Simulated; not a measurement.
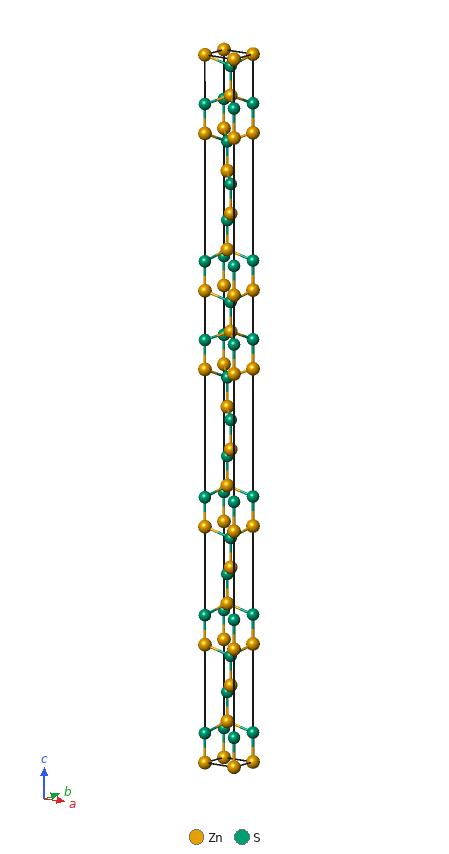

We look at a ball-and-stick model of the crystal slightly off an axis. Thin lines show the conventional unit cell, with boundary atoms drawn in all their periodic places.

The composition is ZnS.

**Give the coordination environment of S.**

Each S has four Zn in a tetrahedral arrangement.

**To which atoms is each Zn bonded?**

Each Zn has four S in a tetrahedral arrangement.

**Is the bonded network molecular, chain-like, layered or three-dimensional?**

The bonds build a three-dimensional framework.

The structure comes from a structure listed in the Materials Project. Earlier steps of the study may have refined or changed the cell and positions. The program was used for an electronic-structure calculation on it.

The run behind this (36 atoms in its input) took 3.1 min on one thread of Intel Xeon Platinum 8488C (Sapphire Rapids), with a peak memory of 1.7 GiB. The host was shared with other jobs. The program was a development build.
